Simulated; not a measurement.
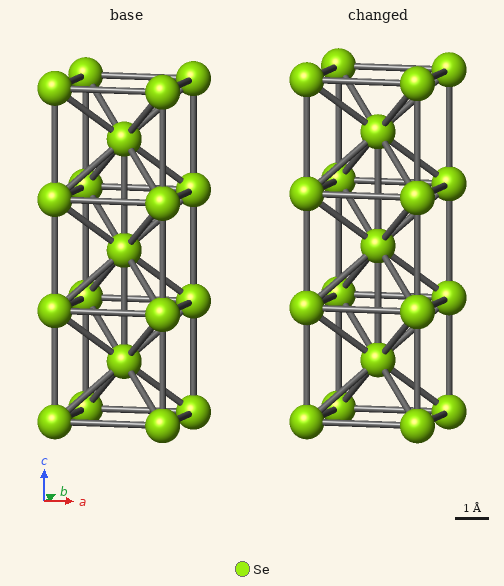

Left: a symmetric starting cell of Se. Right: the same structure after one change, at the same scale. Style: ball-and-stick. Shown: the conventional cell (2 times the calculation's cell), repeated 1 × 1 × 3 with one cell outlined, slightly off an axis. Lengths and directions refer to the drawn axes.

Computed with an electronic-structure code, DFT PBE, scalar-relativistic, plane waves, PAW. Set-up: plane-wave cutoff 420 eV; k-point mesh 14 × 14 × 14; occupations gaussian; smearing width 0.1 eV; no spin polarisation.

What distinguishes the right structure from the left one?

All lengths are scaled by +2.6 % (volume +7.9 %), the atoms keeping their fractional coordinates. No relaxation follows. The starting cell wasn't computed here and needn't be at equilibrium, so pressure and forces aren't due to the change alone.

What does the change do?

The pressure is −2.9 GPa (not all of it need come from the change, since the unchanged cell can be under pressure at this level too). All forces vanish by symmetry. Some distances before and after: Se–Se 3.407 → 3.495 Å, Se–Se 2.950 → 3.027 Å. The space group stays Im-3m (No. 229).

Cost: the PBE single point behind this took 3.9 s of wall time on one thread (processor not recorded). Command: `dft run input.yaml --threads 1 --pin off --max-ram 1331MiB --backend cpu --events-out ev --progress --plain --runs-dir out`. The program was a development build.
